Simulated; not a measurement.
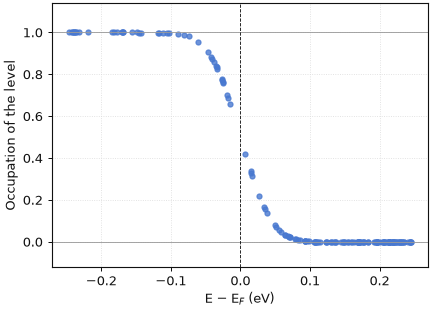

Occupations of the one-electron levels of the k mesh against their energy, from a run on PrSb, space group P4/mmm (No. 123), 2 atoms in the cell, with the program.

Question: Which smearing scheme was used (Fermi-Dirac, Gaussian, Methfessel-Paxton or cold), and about what width?

Answer: Gaussian smearing with a width of 0.05 eV. The occupations stay between 0 and 1 and die off fast, as an error function; the slope at the Fermi level is 1/(√π × width).

Timing: the run behind this (2 atoms in its input) took 48 s on 4 threads of Arm Neoverse N1, with a peak memory of 0.7 GiB. The host was shared, and the program was a development build.
